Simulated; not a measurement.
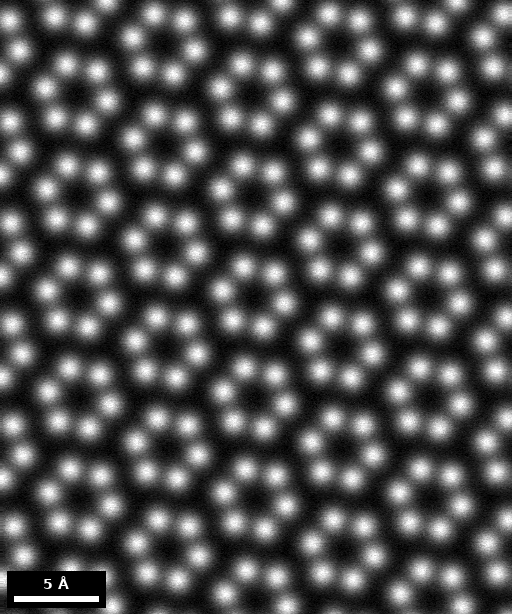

Integrated-DPC-like image of a crystal. Simulated as the projected potential of neutral atoms (B = 0.8 Å²) blurred by a 0.72 Å probe, the thin-sample limit of integrated differential phase contrast. The display is stretched by a gamma of 0.8; percentages refer to the linear signal. Shot noise and a slight drift were added.

**Give the net of the columns and its spacings.**

The pattern repeats on a hexagonal net with a repeat of 6.0 Å.

**What is the plane group of the image?**

p6: sixfold points, no mirror.

**How many columns does the smallest repeating cell hold, and how many levels of brightness?**

6 columns in the primitive cell of 31.3 Å², all of one brightness.

The crystal is S (R-3, No. 148) seen along [001]. Structure used: the geometry relaxed with the program, DFT, PBEsol, plane waves (420 eV) with PAW, scalar-relativistic.

Cost: the PBEsol relaxation behind this (6 atoms in its input) took 13 s on 2 threads of Arm Neoverse V2. The host was shared, so the time is rough. The program was a development build.
